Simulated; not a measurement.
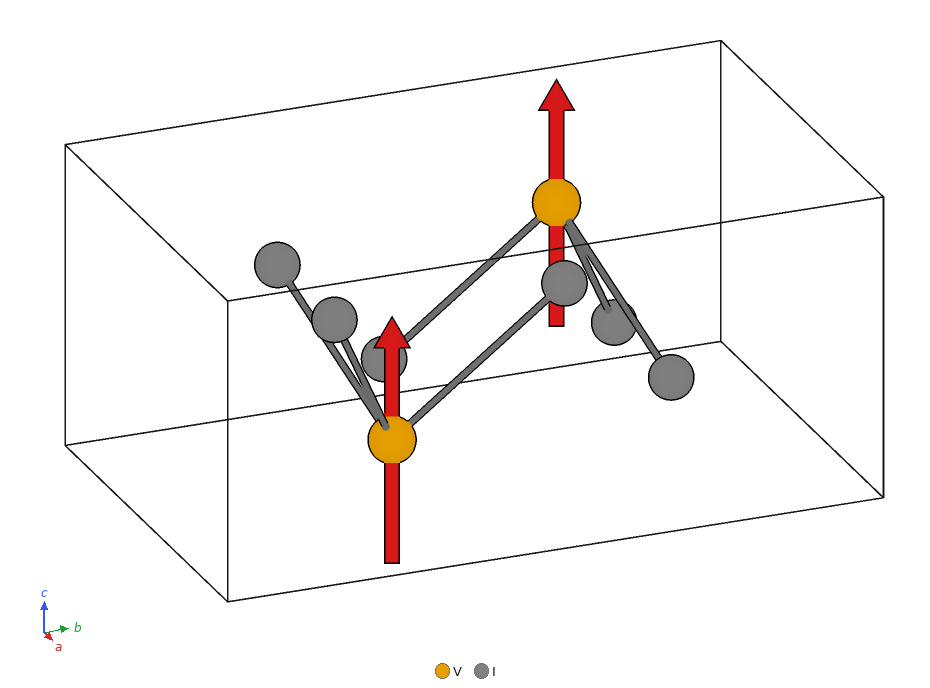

An orthographic ball-and-stick view of the structure, slightly off an axis. Thin lines show the simulation cell, with boundary atoms drawn in all their periodic places. Arrows are the site magnetic moments above 0.25 μB (those induced on non-metal atoms are left out); longer means larger, and red and blue are up and down (without spin-orbit coupling the axis itself is arbitrary).

This is the state reached for VI$_{3}$. Computed with DFT PBEsol, scalar-relativistic, plane waves, PAW. Settings: a kinetic-energy cutoff of 420 eV, k-points on a 6×6×10 grid, Gaussian smearing of 0.1 eV, collinear spins.

Read the magnetic state from the picture.

Ferromagnetic (within this cell). Site moments: 2 V +1.9 μB. The net spin moment of the whole cell is 4.0 μB.

The cell started as a structure listed in the Materials Project. The picture shows the end point of a geometry optimisation with the program, DFT PBEsol, scalar-relativistic, plane waves, PAW.

Timing: the PBEsol cell relaxation behind this (8 atoms in its input) took 1.7 min (wall time) on 2 threads of Intel Xeon 6975P-C (Granite Rapids), with a peak memory of 1.7 GiB. The host was shared, and the program was a development build.
